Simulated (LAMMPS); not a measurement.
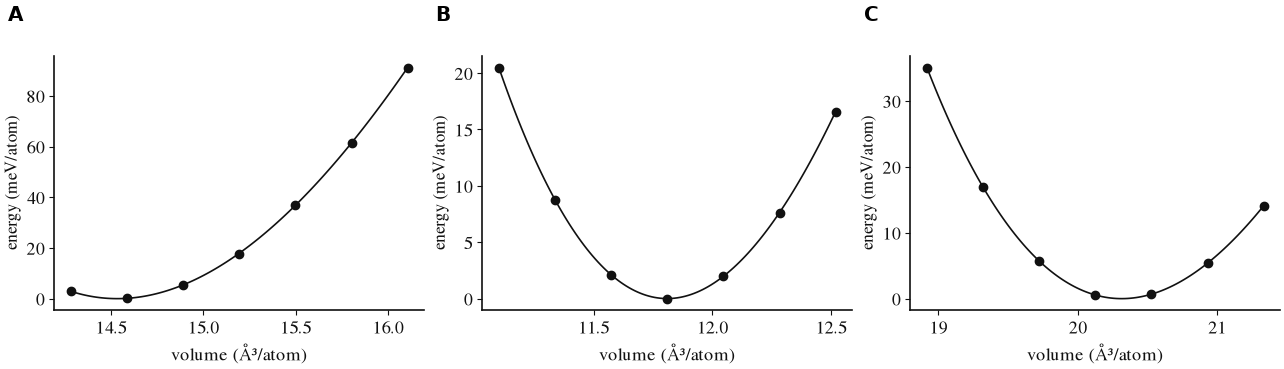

Each panel shows the energy against volume for one of these solids: Cu, Fm-3m (No. 225); Si, P6_3/mmc (No. 194); SiO₂, I4_122 (No. 98).

Computed with LAMMPS 22 Jul 2025 update 4: interatomic potential or force field; energies at scaled volumes of the given cell, shape and fractions fixed unless a setting frees them, counted from the fit's minimum, third-order Birch-Murnaghan fit.

Which panel belongs to which solid?

A is SiO₂ (energy from 0.18 meV/atom to 91.12 meV/atom, V0 14.53 Å³/atom, B0 207 GPa); B is Cu (energy from 0.00 meV/atom to 20.49 meV/atom, V0 11.81 Å³/atom, B0 138 GPa); C is Si (energy from 0.55 meV/atom to 35.07 meV/atom, V0 20.32 Å³/atom, B0 99.1 GPa).

For Si, limits of the calculation: the atomic fractions, and in a volume scan the shape, are frozen while scaling, which makes layered, chain and framework solids too stiff.

For SiO₂, limits of the calculation: the atomic fractions, and in a volume scan the shape, are frozen while scaling, which makes layered, chain and framework solids too stiff.

Cost: 3 timed runs behind this needed 0.08 to 0.12 s of wall time each, on one thread of various Arm Neoverse processors. Launch command: `lmp -in in.lammps -log none -nocite`. The hosts were shared, so the times are rough.
